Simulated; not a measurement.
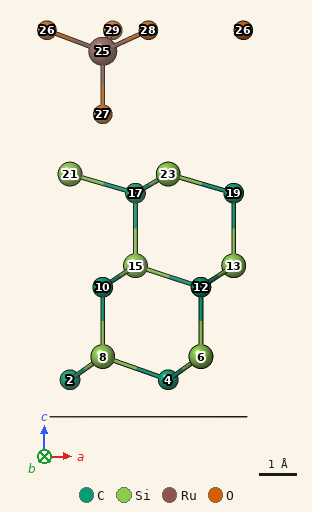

Starting structure of a slab of composition Si12RuC12O4 (cut from the F-43m phase). The picture is a ball-and-stick view of the cell of the calculation, outlined in the plane, without the vacuum (origin shifted), seen along the b axis.

Case: 1 RuO4 a cell, donor, over a hollow Si-C site. The slab is the (1 1 1) face of SiC with RuO4 on it. 12 atoms are held fixed.

These are results of DFT PBE+D3(BJ), scalar-relativistic, plane waves, PAW, not measurements.

The input:
```yaml
crystal:
  lattice:
    - [6.1499993378, 0.0, 0.0]
    - [-3.0749996689, 5.3260556598, 0.0]
    - [0.0, 0.0, 25.929135111]
  atoms:
    - { symbol: C, position: [0.5, 0.0, 0.3085332375] }
    - { symbol: C, position: [0.5, 0.5, 0.3085332375] }
    - { symbol: C, position: [0.0, 0.0, 0.3085332375] }
    - { symbol: C, position: [0.0, 0.5, 0.3085332375] }
    - { symbol: Si, position: [0.1666666667, 0.8333333333, 0.33274082] }
    - { symbol: Si, position: [0.1666666667, 0.3333333333, 0.33274082] }
    - { symbol: Si, position: [0.6666666667, 0.8333333333, 0.33274082] }
    - { symbol: Si, position: [0.6666666667, 0.3333333333, 0.33274082] }
    - { symbol: C, position: [0.6666666667, 0.8333333333, 0.4053635677] }
    - { symbol: C, position: [0.6666666667, 0.3333333333, 0.4053635677] }
    - { symbol: C, position: [0.1666666667, 0.8333333333, 0.4053635677] }
    - { symbol: C, position: [0.1666666667, 0.3333333333, 0.4053635677] }
    - { symbol: Si, position: [0.3333333333, 0.6666666667, 0.4278130368] }
    - { symbol: Si, position: [0.3333333333, 0.1666666667, 0.4278130368] }
    - { symbol: Si, position: [0.8333333333, 0.6666666667, 0.4278130368] }
    - { symbol: Si, position: [0.8333333333, 0.1666666667, 0.4278130368] }
    - { symbol: C, position: [0.8333333333, 0.6666666667, 0.5036883064] }
    - { symbol: C, position: [0.8333333333, 0.1666666667, 0.5036883064] }
    - { symbol: C, position: [0.3333333333, 0.6666666667, 0.5036883064] }
    - { symbol: C, position: [0.3333333333, 0.1666666667, 0.5036883064] }
    - { symbol: Si, position: [0.5, 0.5, 0.523660901] }
    - { symbol: Si, position: [0.5, 0.0, 0.523660901] }
    - { symbol: Si, position: [0.0, 0.5, 0.523660901] }
    - { symbol: Si, position: [0.0, 0.0, 0.523660901] }
    - { symbol: Ru, position: [0.6666666667, 0.8333333333, 0.6520878611] }
    - { symbol: O, position: [0.3826797676, 0.6006153654, 0.6740708543] }
    - { symbol: O, position: [0.6666666667, 0.8333333333, 0.5861388816] }
    - { symbol: O, position: [0.8993957456, 0.7820579063, 0.6740708543] }
    - { symbol: O, position: [0.7179432034, 1.1173373755, 0.6740708543] }
basis:
  ecutwfc: 420
kpoints:
  mp_grid: { grid: [3, 3, 1] }
hamiltonian:
  xc: pbe
  dispersion: d3bj
scf:
  occupations: { method: gaussian, width: 0.05 }
output:
  forces: true
  eigenvalues: true
  write_density: true
  write_potential: true
  elf: true
  volumetric_format: npy
relax:
  adjacent_minimum: "off"
  f_tol: 0.04
  max_steps: 100
  constraints: [{ sites: [0, 1, 2, 3, 4, 5, 6, 7, 8, 9, 10, 11] }]
efield:
  axis: 3
  dipole_correction: true
  ramp_width: 0.04
```

Launched with:
```bash
dft run input.yaml --threads 2 --pin off --max-ram 5120MiB --backend cpu --events-out ev --progress --plain --runs-dir out
```

Q: Predict the outcome.

A: The largest moves, 2.26 Å, are those of O26, O28 and O29. O28 goes at 32° to the normal (−c side). By element the largest moves are O 2.26 Å, Ru 0.79 Å, Si 0.35 Å, C 0.11 Å. The cell doesn't change. Among the contacts that change: Si22–O29 4.069 → 1.803 Å, Si21–O26 4.069 → 1.805 Å, Si21–O27 2.403 → 1.831 Å, Ru25–O26 1.710 → 1.931 Å. New near contacts form: Si21–O26 (4.07 → 1.81 Å), Si21–O27 (2.40 → 1.83 Å), Si22–O27 (2.40 → 1.83 Å), Si22–O29 (4.07 → 1.80 Å). Bond angles that change, for instance: O26–Ru25–O27 109.5° → 73.7°, Si21–C17–Si24 112.5° → 102.2°, Si15–C17–Si23 106.3° → 99.0°. After 24 accepted moves (26 points after the start) the energy has fallen by 3.789 eV per cell of the calculation. Largest force component left free by the constraints: 4.4 eV/Å at the start, 0.033 eV/Å at the end. The line search rejected the trial steps at points 14, 20 of the run, counted from 0.

The end point in the same view:

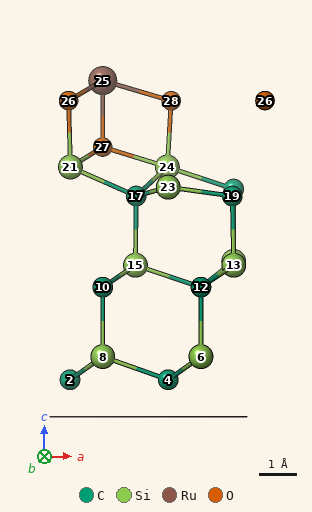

Limits of the set-up: the periodic images lie only 6.1 Å apart, so the values are limited by the cell's size.

Time and hardware: the PBE+D3(BJ) relaxation behind this (29 atoms in its input) took 19 min (wall time) on 2 threads of Arm Neoverse V1, with a peak memory of 1.4 GiB. The host was shared with other jobs. The program was a development build.
